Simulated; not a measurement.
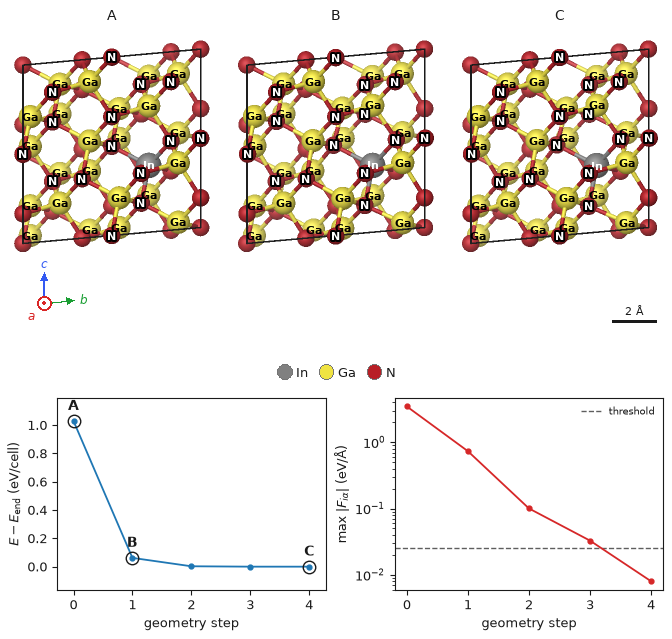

Frames of a relaxation of a defect cell of composition InGa$_{23}$N$_{24}$, marked on the history of the run. Style: ball-and-stick. Shown: the cell of the calculation (origin shifted), along the a axis.

Case: In on a Ga site (b), charge +0, atoms relaxed at the host's cell.

All numbers below come from DFT PBE, scalar-relativistic, plane waves, PAW. (plane-wave cutoff 420 eV; k-point mesh 2 × 2 × 2; occupations gaussian; smearing width 0.01 eV; mesh shifted by (0.5, 0.5, 0.5); no spin polarisation; atoms relaxed in a fixed cell; force threshold 0.025 eV/Å; at most 45 steps)

### What happens along the run?

The energy falls by 1.029 eV per cell of the calculation in 4 geometry steps. Largest force component: 3.5 eV/Å at the start, 0.008 eV/Å at the end. The largest moves, 0.16 Å, are those of N atoms. Largest moves by element: N 0.16 Å, Ga 0.04 Å, In 0.01 Å. The lattice vectors keep their values. Some distances before and after: In–N 1.967 → 2.123 Å, Ga–N 1.967 → 1.942 Å, Ga–N 1.975 → 1.963 Å, Ga–N 1.967 → 1.978 Å. Bond angles that change, for instance: Ga–N–Ga 109.2° → 113.1°, N–Ga–N 109.2° → 105.3°, In–N–Ga 109.2° → 105.5°. From step 0 to 1: N atoms move most (0.12 Å), energy −0.967 eV per cell of the calculation. From step 1 to 4: N atoms move most (0.04 Å), energy −62.1 meV per cell of the calculation.

```tsv
step	E − E(0), meV/atom	largest force component, eV/Å
0	0.00	3.4620
1	-20.14	0.7327
2	-21.38	0.1003
3	-21.44	0.0328
4	-21.44	0.0080
```

Limits of the set-up: the periodic images lie only 8.3 Å apart, so the values are limited by the cell's size.

Timing: a run of the PBE relaxation behind this (48 atoms in its input) needed 1.8 min of wall time on 4 threads of Arm Neoverse V1, with a peak memory of 1.7 GiB. Launch command: `dft run input.yaml --threads 4 --pin off --max-ram 6144MiB --backend cpu --events-out ev --progress --plain --runs-dir out`. The machine was shared, and the program was a development build.
